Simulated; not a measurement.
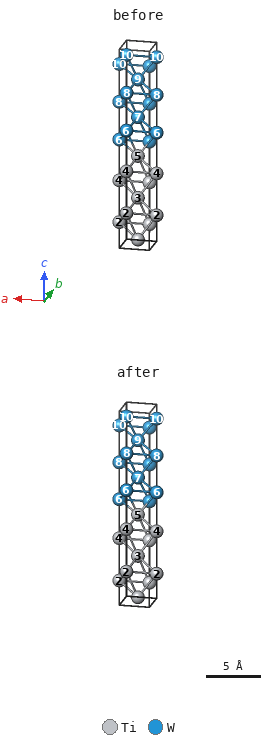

The structure of an interface cell of composition TiW before (top) and after (bottom) a relaxation, at one scale.

The picture is a ball-and-stick view of the cell of the calculation, reduced to other axes, seen from a free direction. Lengths and directions refer to the drawn axes.

Case: coherent stack.

Level of theory: DFT PBEsol, scalar-relativistic, plane waves, PAW.

The input:
```yaml
crystal:
  lattice:
    - [2.867913606, 0.0, 0.0]
    - [0.0, 2.867913606, 0.0]
    - [14.3312140404, 14.3312140404, 19.3046420775]
  atoms:
    - { symbol: Ti, position: [0.3705729155, 0.3705729155, 0.0259005061] }
    - { symbol: Ti, position: [0.3456370689, 0.3456370689, 0.1309488748] }
    - { symbol: Ti, position: [0.3207012224, 0.3207012224, 0.2359972435] }
    - { symbol: Ti, position: [0.2957653759, 0.2957653759, 0.3410456122] }
    - { symbol: Ti, position: [0.2708295294, 0.2708295294, 0.4460939809] }
    - { symbol: W, position: [0.2708295294, 0.2708295294, 0.5460939809] }
    - { symbol: W, position: [0.2957653759, 0.2957653759, 0.6410456122] }
    - { symbol: W, position: [0.3207012224, 0.3207012224, 0.7359972435] }
    - { symbol: W, position: [0.3456370689, 0.3456370689, 0.8309488748] }
    - { symbol: W, position: [0.3705729155, 0.3705729155, 0.9259005061] }
basis:
  ecutwfc: 420
kpoints:
  mp_grid: { grid: [12, 12, 2] }
hamiltonian:
  xc: pbesol
scf:
  occupations: { method: gaussian, width: 0.1 }
output:
  forces: true
  stress: true
  eigenvalues: true
  populations: true
relax:
  adjacent_minimum: "off"
  f_tol: 0.02
  max_steps: 70
  cell: { fix: [a, b, gamma], stress_tol: 0.15 }
```

> Summarise the run.

The largest moves relative to the cell, 0.076 Å, are those of Ti2 and Ti4. Ti4 goes along +c. By element the largest moves are Ti 0.076 Å, W 0.021 Å. The volume changes by −2.5 %, with a = b unchanged at 2.868 Å, c 19.305 → 18.829 Å (−2.5 %). Some distances before and after: Ti1–W10 2.800 → 2.729 Å, Ti1–Ti2 2.868 → 2.818 Å, W6–W7 2.735 → 2.693 Å, Ti2–Ti3 2.868 → 2.886 Å. After 3 accepted moves (4 points after the start) the energy has fallen by 86.2 meV per cell of the calculation. The largest force component goes from 0.3 to 0.0068 eV/Å. Pressure: 7.23 GPa at the start and 13.48 GPa at the end. The SCF was repeated once at an unchanged geometry on a basis and grid sized afresh for the cell, which shifted the energy by 0.9 meV per cell of the calculation at most.

Time and hardware: the PBEsol cell relaxation behind this (10 atoms in its input) took 2.9 min (wall time) on one thread (processor not recorded). The program was a development build.
